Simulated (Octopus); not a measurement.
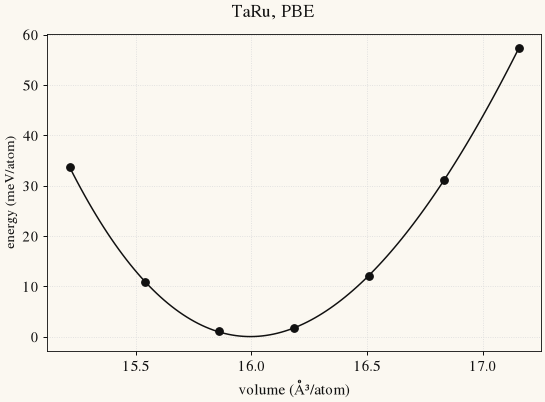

The figure shows the energy against volume for TaRu, space group Pm-3m (No. 221).

Starting cell:
```
Ta Ru
1.0
     3.18700    0.00000    0.00000
     0.00000    3.18700    0.00000
     0.00000    0.00000    3.18700
Ta Ru
1 1
Direct
  0.50000 0.50000 0.50000
  0.00000 0.00000 0.00000
```

Computed with Octopus 16.4: DFT on a real-space grid with pseudopotentials, no spin polarisation; energies at scaled volumes of the given cell, shape and fractions fixed, counted from the fit's minimum, third-order Birch-Murnaghan fit. Level: PBE.

| setting | value |
| --- | --- |
| k mesh | 8×8×8 |
| occupations | Fermi–Dirac |
| smearing width | 0.05 eV |
| potentials | pseudodojo_pbe |
| program settings | grid points 27,27,27 |

This calculation gives: equilibrium volume 15.99 Å³/atom and bulk modulus 254 GPa.

Now Ta is replaced by Ti on all its sites, which gives TiRu in the same structure. The second calculation uses k mesh 9×9×9. What happens?

The equilibrium volume falls from 15.99 to 14.65 Å³/atom (−8.4 %) and the bulk modulus falls from 254 to 217 GPa (−15 %).

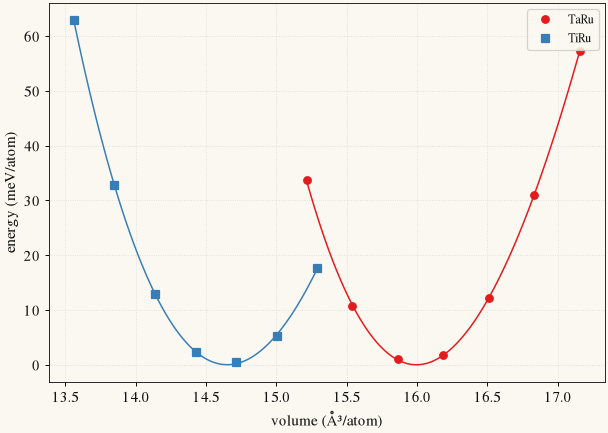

The two results together.

V0 and the bulk modulus come from third-order Birch–Murnaghan fits.

Cost: 16 timed runs behind this (PBE equation of state; inputs of 2 atoms) took 4 to 30 min of wall time each (median 4.3 min), on one thread of Arm Neoverse V1 or Arm Neoverse V2. The hosts were shared with other jobs, which can slow a run.
